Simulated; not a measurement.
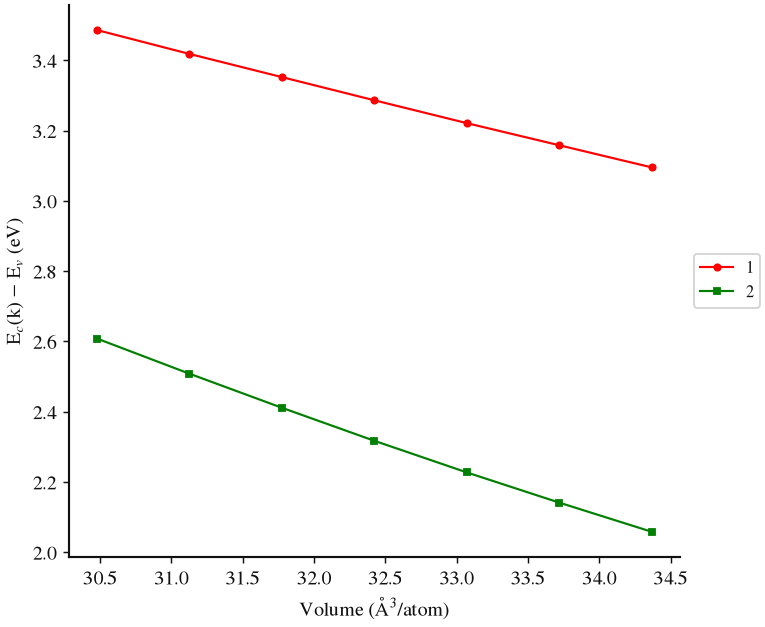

Lowest conduction level at each named k point, counted from the valence-band top at Γ. The curves are numbered.

System: wurtzite MgTe, space group P6_3mc (No. 186), 4 atoms in the cell. The cell is scaled at fixed shape and fractional positions. At 32.42 Å³/atom, a = 4.520 Å, c = 7.330 Å (hexagonal axes). Level of theory: LDA, built-in PAW, no spin polarisation, no spin-orbit coupling, 7×7×4 k mesh, 420 eV cutoff, Fermi-Dirac smearing of 0.05 eV.

> Which curve belongs to which k point: A and Γ?

1 is A; 2 is Γ. Γ falls by 0.55 eV and A falls by 0.39 eV.

> Which of these conduction levels is lowest, and does that change?

The lowest is the one at Γ, over the whole range, so among these points the gap stays direct.

Spin-orbit coupling is left out, which matters for Te. The PAW data sets were made with another functional. LDA, GGA and most meta-GGA functionals understate gaps.

Wall-clock times with 4 atoms in the input: LDA single point (6 runs), 6.2 to 10 s each; LDA band structure, 23 s. They ran on one thread of Intel Xeon at 2.3 GHz. This isn't a like-for-like benchmark. The hosts were shared, and the program was a development build.
